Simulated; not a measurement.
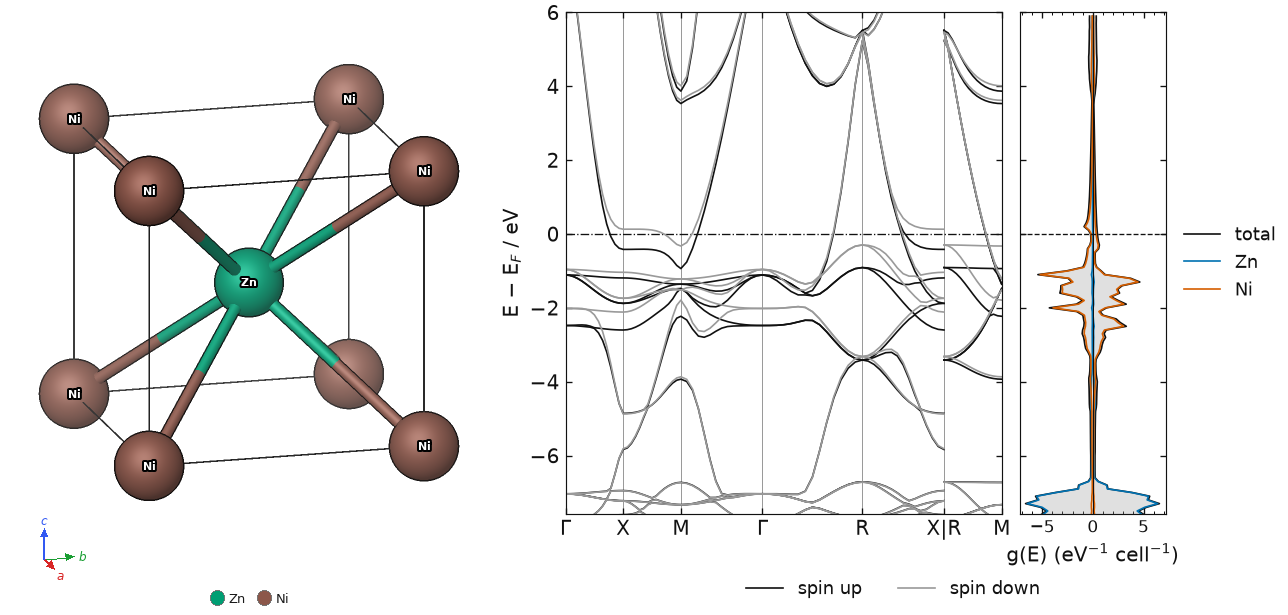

Band structure and density of states, beside the structure. Energies are counted from the Fermi level. The partial curves are projected on Löwdin-orthogonalised atomic shells; they sum to less than the total at higher energies, where shells without a projector contribute. Spin-down states are drawn negative.

System: ZnNi, space group Pm-3m (No. 221), 2 atoms in the cell.

Level of theory: DFT r2SCAN, scalar-relativistic, plane waves, PAW, spin-polarised, 14×14×14 k mesh, 500 eV cutoff, Gaussian smearing of 0.1 eV.

Question: Does this material conduct, going by its bands?

Answer: A metal: 2 spin-up and 2 spin-down bands cross the Fermi level along this path.

Question: What do the unequal spin channels mean for the moment?

Answer: The two spin channels differ: the cell has a net moment of 0.2 μB, with spin up in the majority.

Question: What is the density of states at the Fermi level?

Answer: The density of states at the Fermi level is about 0.84 per eV and cell (mean within 0.25 eV), or 0.42 per atom.

The run may have settled in a state above the lowest, so this need not be the ground state. The cell is at −6 GPa in this functional.

The r2SCAN single point behind this (2 atoms in its input) took 86 s of wall time on one thread of Arm Neoverse V1, with a peak memory of 0.48 GiB. Command: `dft run input.yaml --threads 1 --pin off --max-ram 2560MiB --backend cpu --events-out ev --progress --plain --runs-dir out`. The host was shared, so the time is rough. The program was a development build.
